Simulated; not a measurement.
## Geometry relaxation, with input and output: KSc₂F₇ (part 2 of 2)

Continued. System: KSc₂F₇ (Cmmm, 10 atoms in the cell). Method: DFT PBEsol, scalar-relativistic, plane waves, PAW, no spin polarisation; cutoff 420 eV, 4×4×6 k-mesh, Gaussian smearing of 0.02 eV. The structure derives from a Materials Project entry.

Geometry of the input (Å; fractional positions):
```
3.2721  -5.2948  0.0000
3.2721  5.2948  0.0000
0.0000  0.0000  4.0483
K  0.0000  0.0000  0.0000
Sc 0.3066  0.6934  0.5000
Sc 0.6934  0.3066  0.5000
F  0.2968  0.7032  0.0000
F  0.7032  0.2968  0.0000
F  0.3332  0.0453  0.5000
F  0.6668  0.9547  0.5000
F  0.0453  0.3332  0.5000
F  0.9547  0.6668  0.5000
F  0.5000  0.5000  0.5000
```

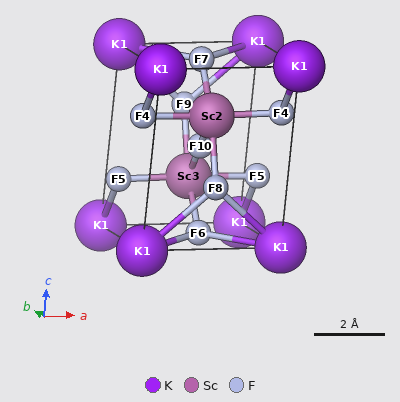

The geometry at step 3 of the log (ball-and-stick view of the reduced cell, seen slightly off an axis; atoms are numbered from 1 in the order of the input).

### Output, continued
```
SCF iter   1: F=—  HF=-11360.059313 eV  |F-HF|=—  |Δ(HF+E_count)|=         —  Δρ=1.05e-4  dr2=2.35e-6  ethr=2.51e-7  ⟨swp⟩=3.0  Hψ=8311  notcnv=0
preconditioner: auto → Resta (q_TF=auto, 2.488 Å⁻¹)  ε∞=3.5  [insulator: Δε(μ)=5.897 eV  Ē_g=17.382 eV  σ=0.020 eV  W_gap=1.00  n_scr=36 (ndim 8)  ℏωp=27.5 eV  f_vac=0.149  D(μ)=0.00/eV (n_scr^D=0)  ε∞_Penn≈3.5]
SCF iter   2: F=—  HF=-11360.059324 eV  |F-HF|=—  |Δ(HF+E_count)|=   1.08e-5  Δρ=4.74e-5  dr2=8.15e-7  ethr=2.93e-9  ⟨swp⟩=2.0  Hψ=2520  notcnv=0
SCF iter   3: F=—  HF=-11360.059324 eV  |F-HF|=—  |Δ(HF+E_count)|=   3.44e-7  Δρ=2.28e-5  dr2=9.02e-8  ethr=1.02e-9  ⟨swp⟩=2.0  Hψ=1734  notcnv=0
SCF iter   4: F=—  HF=-11360.059324 eV  |F-HF|=—  |Δ(HF+E_count)|=   1.28e-7  Δρ=1.65e-6  dr2=2.41e-9  ethr=1.13e-10  ⟨swp⟩=2.0  Hψ=2248  notcnv=0
SCF iter   5: F=—  HF=-11360.059324 eV  |F-HF|=—  |Δ(HF+E_count)|=  7.09e-11  Δρ=6.93e-7  dr2=4.27e-10  ethr=3.02e-12  ⟨swp⟩=2.2  Hψ=2314  notcnv=0
SCF iter   6: F=-11360.059324 eV  HF=-11360.059324 eV  |F-HF|=2.55e-11  |Δ(HF+E_count)|=  1.64e-11  Δρ=2.25e-7  dr2=6.21e-11  ethr=1.00e-12  ⟨swp⟩=6.0  Hψ=5820  notcnv=0
SCF 5 converged in 6 iterations: F = -11360.059324 eV  dr2 = 6.21e-11
relax step   5: F+E_penalty+E_count = -11360.05932399 eV  Δ(F+E_penalty+E_count) = +4.796e-3 eV  max|allowed force component| = 2.646e-3 eV/Å  Δτ_max = 0.0000 Å  P = -0.055 GPa  Ω = 139.016 Å³  stress off target by 8.00e-2 GPa  SCF on the basis re-selected at this cell (its energy is not comparable with the rows above)  (6 SCF iters)
basis re-selected at this cell: Δ(F+E_penalty+E_count) = +4.796e-3 eV, ΔP = -0.074 GPa vs the last step (what re-selecting the basis moved, of the pressure what is left beyond the Pulay correction that the steps carried, after the strain that the cell walked since its last selection, with what the two solves' SCF thresholds leave and, on support functions, any second-order correction that the steps lacked; it is no measure of the basis error at this ecutwfc). The dense FFT grid was sized anew with the basis: this SCF ran on 45×45×27 points, the steps before it on 45×45×30, so part of this shift can come from that change (see relax.cell in the input reference). This SCF's stress stands 8.00e-2 GPa from its target on what of the cell is left free (relax.cell.stress_tol is 5.00e-2 GPa) and its largest allowed force component is 2.65e-3 eV/Å (relax.f_tol is 5.00e-3 eV/Å): not within both, so this SCF does not close the relaxation
Crystal: 10 atoms, lattice volume = 138.950 Å³
Basis set: ecut = 420 eV, 2715 PW (Γ), exchange–correlation on 90×90×54 points (8 copies of the dense FFT grid, shifted against one another)
iter 1 solved again at ethr=1.27e-8 eV; its pass at ethr=3.10e-3 eV (dr2=1.01e-5 eV) is discarded
SCF iter   1: F=—  HF=-11360.059589 eV  |F-HF|=—  |Δ(HF+E_count)|=         —  Δρ=9.87e-5  dr2=1.07e-5  ethr=1.27e-8  ⟨swp⟩=2.5  Hψ=5782  notcnv=0
preconditioner: auto → Resta (q_TF=auto, 2.488 Å⁻¹)  ε∞=3.5  [insulator: Δε(μ)=5.896 eV  Ē_g=17.385 eV  σ=0.020 eV  W_gap=1.00  n_scr=36 (ndim 8)  ℏωp=27.5 eV  f_vac=0.149  D(μ)=0.00/eV (n_scr^D=0)  ε∞_Penn≈3.5]
SCF iter   2: F=—  HF=-11360.059601 eV  |F-HF|=—  |Δ(HF+E_count)|=   1.27e-5  Δρ=5.04e-5  dr2=2.35e-6  ethr=1.27e-8  ⟨swp⟩=2.0  Hψ=2284  notcnv=0
SCF iter   3: F=—  HF=-11360.059601 eV  |F-HF|=—  |Δ(HF+E_count)|=   5.14e-7  Δρ=2.24e-5  dr2=5.06e-7  ethr=2.94e-9  ⟨swp⟩=2.0  Hψ=2210  notcnv=0
SCF iter   4: F=—  HF=-11360.059601 eV  |F-HF|=—  |Δ(HF+E_count)|=   9.34e-8  Δρ=4.97e-6  dr2=3.39e-8  ethr=6.33e-10  ⟨swp⟩=2.0  Hψ=2138  notcnv=0
SCF iter   5: F=-11360.059601 eV  HF=-11360.059601 eV  |F-HF|=4.62e-9  |Δ(HF+E_count)|=   1.61e-8  Δρ=1.52e-6  dr2=4.04e-9  ethr=2.00e-11  ⟨swp⟩=6.2  Hψ=6810  notcnv=0
SCF 6 converged in 5 iterations: F = -11360.059601 eV  dr2 = 4.04e-9
relax step   6: F+E_penalty+E_count = -11360.05960063 eV  Δ(F+E_penalty+E_count) = -2.766e-4 eV  max|allowed force component| = 3.925e-3 eV/Å  Δτ_max = 0.0012 Å  P = -0.002 GPa  Ω = 138.950 Å³  energy of the carried Pulay correction = +2.582e-4 eV  (5 SCF iters, dr2 threshold 1.60e-8 eV, accepted)
iter 1 solved again at ethr=2.72e-7 eV; its pass at ethr=3.10e-3 eV (dr2=2.18e-4 eV) is discarded
SCF iter   1: F=—  HF=-11360.059477 eV  |F-HF|=—  |Δ(HF+E_count)|=         —  Δρ=1.70e-5  dr2=9.93e-8  ethr=2.72e-7  ⟨swp⟩=3.0  Hψ=8290  notcnv=0
eigensolver tolerance schedule: the retry pair's looser diagonalisation over-reported the residual by 2192.55 of it (diagonalisation noise at 0.24 of the residual, at the tolerance the schedule requests for it); recorded, not acted on — ethr = c·dr2/N_el stays at c = 1.0e-1
preconditioner: auto → Resta (q_TF=auto, 2.488 Å⁻¹)  ε∞=3.5  [insulator: Δε(μ)=5.898 eV  Ē_g=17.386 eV  σ=0.020 eV  W_gap=1.00  n_scr=36 (ndim 8)  ℏωp=27.5 eV  f_vac=0.149  D(μ)=0.00/eV (n_scr^D=0)  ε∞_Penn≈3.5]
SCF iter   2: F=—  HF=-11360.059493 eV  |F-HF|=—  |Δ(HF+E_count)|=   1.58e-5  Δρ=1.08e-5  dr2=6.76e-8  ethr=1.24e-10  ⟨swp⟩=3.0  Hψ=3169  notcnv=0
SCF iter   3: F=—  HF=-11360.059493 eV  |F-HF|=—  |Δ(HF+E_count)|=   3.57e-8  Δρ=5.93e-6  dr2=1.42e-8  ethr=8.45e-11  ⟨swp⟩=2.0  Hψ=1892  notcnv=0
SCF iter   4: F=—  HF=-11360.059493 eV  |F-HF|=—  |Δ(HF+E_count)|=   9.11e-8  Δρ=2.76e-6  dr2=2.86e-9  ethr=1.77e-11  ⟨swp⟩=2.0  Hψ=1591  notcnv=0
SCF iter   5: F=—  HF=-11360.059493 eV  |F-HF|=—  |Δ(HF+E_count)|=   2.33e-8  Δρ=3.40e-7  dr2=1.03e-10  ethr=3.58e-12  ⟨swp⟩=2.0  Hψ=2139  notcnv=0
SCF iter   6: F=-11360.059493 eV  HF=-11360.059493 eV  |F-HF|=1.49e-10  |Δ(HF+E_count)|=  7.28e-12  Δρ=2.71e-7  dr2=4.36e-11  ethr=1.00e-12  ⟨swp⟩=5.8  Hψ=5710  notcnv=0
SCF 7 converged in 6 iterations: F = -11360.059493 eV  dr2 = 4.36e-11
relax step   7: F+E_penalty+E_count = -11360.05949286 eV  Δ(F+E_penalty+E_count) = +1.078e-4 eV  max|allowed force component| = 3.926e-3 eV/Å  Δτ_max = 0.0000 Å  P = -0.004 GPa  Ω = 138.950 Å³  stress off target by 9.50e-3 GPa  SCF on the basis re-selected at this cell (its energy is not comparable with the rows above)  (6 SCF iters)
basis re-selected at this cell: Δ(F+E_penalty+E_count) = +1.078e-4 eV, ΔP = -0.002 GPa vs the last step (what re-selecting the basis moved, of the pressure what is left beyond the Pulay correction that the steps carried, after the strain that the cell walked since its last selection, with what the two solves' SCF thresholds leave and, on support functions, any second-order correction that the steps lacked; it is no measure of the basis error at this ecutwfc). This SCF's stress stands 9.50e-3 GPa from its target on what of the cell is left free (relax.cell.stress_tol is 5.00e-2 GPa) and its largest allowed force component is 3.93e-3 eV/Å (relax.f_tol is 5.00e-3 eV/Å): within both
SCF converged after 6 iterations
Free energy (F): -11360.059493 eV
Harris-Foulkes:  -11360.059493 eV  (|F-HF|=1.49e-10)
Internal energy: -11360.059493 eV  (E = F + TS)
E sigma→0 (E₀):  -11360.059493 eV
Fermi energy:    5.237217 eV
--- Per-component energies (eV) ---
  E_band       = -751.749575
  E_kinetic    = 2223.688084
  E_local      = -6998.622543  (includes V_loc(G=0)·N_el)
  E_nonlocal   = 685.618603
  E_hartree    = 2594.627415
  E_xc         = -894.744275
  E_vxc        = -1136.123882  (∫ρ·V_xc dr)
  E_paw        = -3977.587406  (= ΣΔE_a)
  E_vpaw       = -715.578904  (= ΣTr[D̂ρ^β])
  E_aug_tail   = 0.014438  (compensation charges beyond the density's cutoff)
  E_ewald      = -4993.716843
  E_core_change = 0.663034  (= ΣΔE_core)
  E_smearing   = -0.000000  (= −TS)
  E_closure    = 0.000000  (closes the sum)
  Σ components = -11360.059493   (vs F -11360.059493, Δ=0.00e0)
--- Forces (eV/Å), atoms counted from 1 ---
  atom   1  K      0.00000000    -0.00000000     0.00000000
  atom   2  Sc     0.00000000     0.00392635     0.00000000
  atom   3  Sc    -0.00000000    -0.00392635    -0.00000000
  atom   4  F      0.00000000    -0.00015638     0.00000000
  atom   5  F      0.00000000     0.00015638    -0.00000000
  atom   6  F     -0.00052029    -0.00063514    -0.00000000
  atom   7  F      0.00052029     0.00063514     0.00000000
  atom   8  F     -0.00052029     0.00063514    -0.00000000
  atom   9  F      0.00052029    -0.00063514     0.00000000
  atom  10  F      0.00000000     0.00000000     0.00000000
  max |Σ_I F_I| component: 4.34e-19 eV/Å
--- Stress (GPa, compression-positive) ---
       -0.003173       0.000000       0.000000
        0.000000       0.001238       0.000000
        0.000000       0.000000      -0.009497
  P = ⅓ Tr σ = -0.0038 GPa (-0.038 kbar)
--- Band table (eV; the first three rows and the last of 28) ---
  k-point 0: bands = ["-43.7883", "-43.7699", "-23.2348", "-22.9006", "-22.7265", "-22.6455", "-22.6293", "-22.6139", "-22.4538", "-18.2634", "-18.1678", "-17.8820", "-17.1433", "-17.1291", "-16.9743", "-16.9063", "-6.8148", "-6.8047", "-6.6966", "-1.0578", "-0.9326", "-0.1161", "-0.0375", "-0.0150", "0.2575", "0.2922", "0.3634", "0.4667", "0.8122", "0.8687", "0.8963", "1.0103", "1.1302", "1.1738", "1.2875", "1.3643", "1.4998", "2.0055", "2.1908", "2.2885", "8.4412", "8.5643", "8.6260", "8.6736", "9.5862", "9.6774", "9.8143", "9.8786", "10.2411", "10.4626"]
  k-point 1: bands = ["-43.7871", "-43.7687", "-23.2303", "-22.8992", "-22.7555", "-22.7366", "-22.7227", "-22.6430", "-22.4527", "-18.0828", "-17.9455", "-17.8419", "-17.1405", "-17.1268", "-16.9738", "-16.9047", "-6.8249", "-6.8085", "-6.7309", "-1.0604", "-0.8844", "-0.4230", "-0.1915", "-0.1604", "-0.0228", "0.1918", "0.2888", "0.3087", "0.6257", "0.6298", "0.8996", "0.9545", "1.1316", "1.3648", "1.4473", "1.4574", "1.5184", "1.9910", "2.1748", "2.2800", "8.6294", "8.7215", "8.7766", "8.8415", "9.6896", "9.9559", "9.9990", "10.0995", "10.4682", "10.5012"]
  k-point 2: bands = ["-43.7848", "-43.7665", "-23.2220", "-22.9728", "-22.9542", "-22.8963", "-22.7230", "-22.6407", "-22.4507", "-17.9635", "-17.5371", "-17.5175", "-17.1348", "-17.1222", "-16.9728", "-16.9016", "-6.8452", "-6.8163", "-6.7975", "-1.1157", "-1.0884", "-0.9295", "-0.7700", "-0.5116", "-0.1026", "0.0570", "0.1165", "0.3613", "0.3651", "0.5313", "0.6073", "0.6848", "1.2421", "1.5369", "1.6033", "1.6366", "1.6531", "1.9583", "2.1436", "2.2672", "9.0065", "9.0720", "9.1186", "9.2011", "9.7129", "10.0490", "10.0917", "10.4789", "11.0025", "11.2885"]
  k-point 27: bands = ["-43.7820", "-43.7671", "-23.2160", "-23.0731", "-23.0540", "-22.8990", "-22.8127", "-22.5513", "-22.4470", "-17.7453", "-17.3380", "-17.3092", "-17.2816", "-17.0718", "-17.0567", "-16.9414", "-6.8522", "-6.8243", "-6.8047", "-1.4151", "-1.3737", "-0.7501", "-0.7212", "-0.6454", "-0.5506", "-0.4351", "-0.0072", "0.1277", "0.5535", "0.6147", "0.9930", "1.0358", "1.3958", "1.4897", "1.5103", "1.5627", "1.6158", "1.7450", "2.2522", "2.2535", "8.9765", "9.2226", "9.3560", "9.3867", "9.5348", "9.5732", "10.5429", "10.9472", "11.8156", "11.9228"]
--- Relaxed structure (5 steps of the walk, 5 accepted, 2 SCFs on fresh bases) ---
  F+E_penalty+E_count = -11360.05949286 eV   max|allowed force component| = 3.926e-3 eV/Å   (the final SCF, on the basis selected at the relaxed cell)
  cell:  # Å, volume = 138.9503 Å³
    - [3.253511411811571, -5.292325411497372, 1.1155894916529874e-18]
    - [3.253511411811571, 5.292325411497372, -1.1155894916529867e-18]
    - [4.501727063922091e-34, -8.529655468827713e-19, 4.034879271193104]
  atoms:
    - { symbol: K, position: [9.847431506287162e-21, -6.533924021919056e-21, -1.2079150103776029e-36] }
    - { symbol: Sc, position: [0.3069345074822635, 0.6930654925177365, 0.5] }
    - { symbol: Sc, position: [0.6930654925177365, 0.3069345074822635, 0.5] }
    - { symbol: F, position: [0.2977462188506931, 0.7022537811493068, -1.3693881191485317e-19] }
    - { symbol: F, position: [0.7022537811493068, 0.2977462188506931, 1.3693881191485317e-19] }
    - { symbol: F, position: [0.333722998796674, 0.0442775902621568, 0.5] }
    - { symbol: F, position: [0.6662770012033259, 0.9557224097378432, 0.5] }
    - { symbol: F, position: [0.0442775902621568, 0.333722998796674, 0.5] }
    - { symbol: F, position: [0.9557224097378432, 0.6662770012033259, 0.5] }
    - { symbol: F, position: [0.49999999999999994, 0.49999999999999994, 0.5] }
```

### Trajectory as extended XYZ (Å, eV, eV/Å), 7 frames, from step=1 to step=7
```
10
Lattice="3.2721 -5.2948 0.0000 3.2721 5.2948 0.0000 0.0000 0.0000 4.0483" Properties=species:S:1:pos:R:3:forces:R:3 step=1 energy=-11360.05225 pressure_GPa=-1.16
K     0.0000    0.0000    0.0000    0.0000   0.0000   0.0000
Sc    3.2721    2.0483    2.0242    0.0000   0.0056   0.0000
Sc    3.2721   -2.0483    2.0242    0.0000  -0.0056   0.0000
F     3.2721    2.1518    0.0000    0.0000  -0.0107   0.0000
F     3.2721   -2.1518    0.0000    0.0000   0.0107   0.0000
F     1.2385   -1.5246    2.0242    0.0309  -0.1342   0.0000
F     5.3056    1.5246    2.0242   -0.0309   0.1342   0.0000
F     1.2385    1.5246    2.0242    0.0309   0.1342   0.0000
F     5.3056   -1.5246    2.0242   -0.0309  -0.1342   0.0000
F     3.2721    0.0000    2.0242    0.0000   0.0000   0.0000
10
Lattice="3.2604 -5.2938 0.0000 3.2604 5.2938 0.0000 0.0000 0.0000 4.0384" Properties=species:S:1:pos:R:3:forces:R:3 step=2 energy=-11360.06204 pressure_GPa=-0.30
K     0.0000    0.0000    0.0000    0.0000   0.0000   0.0000
Sc    3.2604    2.0441    2.0192    0.0000   0.0260   0.0000
Sc    3.2604   -2.0441    2.0192    0.0000  -0.0260   0.0000
F     3.2604    2.1471    0.0000    0.0000  -0.0136   0.0000
F     3.2604   -2.1471    0.0000    0.0000   0.0136   0.0000
F     1.2317   -1.5319    2.0192    0.0226  -0.0217   0.0000
F     5.2891    1.5319    2.0192   -0.0226   0.0217   0.0000
F     1.2317    1.5319    2.0192    0.0226   0.0217   0.0000
F     5.2891   -1.5319    2.0192   -0.0226  -0.0217   0.0000
F     3.2604    0.0000    2.0192    0.0000   0.0000   0.0000
10
Lattice="3.2550 -5.2905 0.0000 3.2550 5.2905 0.0000 0.0000 0.0000 4.0353" Properties=species:S:1:pos:R:3:forces:R:3 step=3 energy=-11360.06424 pressure_GPa=0.03
K     0.0000    0.0000    0.0000    0.0000   0.0000   0.0000
Sc    3.2550    2.0437    2.0177    0.0000   0.0017   0.0000
Sc    3.2550   -2.0437    2.0177    0.0000  -0.0017   0.0000
F     3.2550    2.1434    0.0000    0.0000  -0.0050   0.0000
F     3.2550   -2.1434    0.0000    0.0000   0.0050   0.0000
F     1.2304   -1.5308    2.0177    0.0046  -0.0029   0.0000
F     5.2796    1.5308    2.0177   -0.0046   0.0029   0.0000
F     1.2304    1.5308    2.0177    0.0046   0.0029   0.0000
F     5.2796   -1.5308    2.0177   -0.0046  -0.0029   0.0000
F     3.2550    0.0000    2.0177    0.0000   0.0000   0.0000
10
Lattice="3.2548 -5.2918 0.0000 3.2548 5.2918 0.0000 0.0000 0.0000 4.0356" Properties=species:S:1:pos:R:3:forces:R:3 step=4 energy=-11360.06412 pressure_GPa=0.02
K     0.0000    0.0000    0.0000    0.0000   0.0000   0.0000
Sc    3.2548    2.0439    2.0178    0.0000  -0.0003   0.0000
Sc    3.2548   -2.0439    2.0178    0.0000   0.0003   0.0000
F     3.2548    2.1418    0.0000    0.0000  -0.0020   0.0000
F     3.2548   -2.1418    0.0000    0.0000   0.0020   0.0000
F     1.2303   -1.5317    2.0178    0.0026  -0.0014   0.0000
F     5.2794    1.5317    2.0178   -0.0026   0.0014   0.0000
F     1.2303    1.5317    2.0178    0.0026   0.0014   0.0000
F     5.2794   -1.5317    2.0178   -0.0026  -0.0014   0.0000
F     3.2548    0.0000    2.0178    0.0000   0.0000   0.0000
10
Lattice="3.2548 -5.2918 0.0000 3.2548 5.2918 0.0000 0.0000 0.0000 4.0356" Properties=species:S:1:pos:R:3:forces:R:3 step=5 energy=-11360.05932 pressure_GPa=-0.05
K     0.0000    0.0000    0.0000    0.0000   0.0000   0.0000
Sc    3.2548    2.0439    2.0178    0.0000  -0.0004   0.0000
Sc    3.2548   -2.0439    2.0178    0.0000   0.0004   0.0000
F     3.2548    2.1418    0.0000    0.0000  -0.0020   0.0000
F     3.2548   -2.1418    0.0000    0.0000   0.0020   0.0000
F     1.2303   -1.5317    2.0178    0.0026  -0.0016   0.0000
F     5.2794    1.5317    2.0178   -0.0026   0.0016   0.0000
F     1.2303    1.5317    2.0178    0.0026   0.0016   0.0000
F     5.2794   -1.5317    2.0178   -0.0026  -0.0016   0.0000
F     3.2548    0.0000    2.0178    0.0000   0.0000   0.0000
10
Lattice="3.2535 -5.2923 0.0000 3.2535 5.2923 0.0000 0.0000 0.0000 4.0349" Properties=species:S:1:pos:R:3:forces:R:3 step=6 energy=-11360.05960 pressure_GPa=-0.00
K     0.0000    0.0000    0.0000    0.0000   0.0000   0.0000
Sc    3.2535    2.0435    2.0174    0.0000   0.0039   0.0000
Sc    3.2535   -2.0435    2.0174    0.0000  -0.0039   0.0000
F     3.2535    2.1408    0.0000    0.0000  -0.0001   0.0000
F     3.2535   -2.1408    0.0000    0.0000   0.0001   0.0000
F     1.2298   -1.5318    2.0174   -0.0005  -0.0006   0.0000
F     5.2772    1.5318    2.0174    0.0005   0.0006   0.0000
F     1.2298    1.5318    2.0174   -0.0005   0.0006   0.0000
F     5.2772   -1.5318    2.0174    0.0005  -0.0006   0.0000
F     3.2535    0.0000    2.0174    0.0000   0.0000   0.0000
10
Lattice="3.2535 -5.2923 0.0000 3.2535 5.2923 0.0000 0.0000 0.0000 4.0349" Properties=species:S:1:pos:R:3:forces:R:3 step=7 energy=-11360.05949 pressure_GPa=-0.00
K     0.0000    0.0000    0.0000    0.0000   0.0000   0.0000
Sc    3.2535    2.0435    2.0174    0.0000   0.0039   0.0000
Sc    3.2535   -2.0435    2.0174    0.0000  -0.0039   0.0000
F     3.2535    2.1408    0.0000    0.0000  -0.0002   0.0000
F     3.2535   -2.1408    0.0000    0.0000   0.0002   0.0000
F     1.2298   -1.5318    2.0174   -0.0005  -0.0006   0.0000
F     5.2772    1.5318    2.0174    0.0005   0.0006   0.0000
F     1.2298    1.5318    2.0174   -0.0005   0.0006   0.0000
F     5.2772   -1.5318    2.0174    0.0005  -0.0006   0.0000
F     3.2535    0.0000    2.0174    0.0000   0.0000   0.0000
```

### Summary

```json
{"quantity": "outcome", "value": "converged"}
{"quantity": "space group (tolerance 0.01 Å)", "value": "Cmmm (65)"}
{"quantity": "electrons treated", "value": "80"}
{"quantity": "free energy", "value": "−11360.0595 eV"}
{"quantity": "Fermi energy", "value": "5.237 eV"}
{"quantity": "gap on the k-point mesh", "value": "5.90 eV"}
{"quantity": "pressure", "value": "0.00 GPa"}
{"quantity": "final volume", "value": "138.95 Å³"}
{"quantity": "largest force (length of the vector) at the end", "value": "0.004 eV/Å"}
{"quantity": "final cell", "value": "a = 6.212 Å, b = 6.212 Å, c = 4.035 Å, α = 90.00°, β = 90.00°, γ = 116.84°"}
{"quantity": "hardware", "value": "2 threads of Arm Neoverse V2, 24 GiB of memory available, shared host"}
{"quantity": "wall time", "value": "37 s (CPU time 73 s)"}
{"quantity": "peak memory", "value": "0.52 GiB"}
```
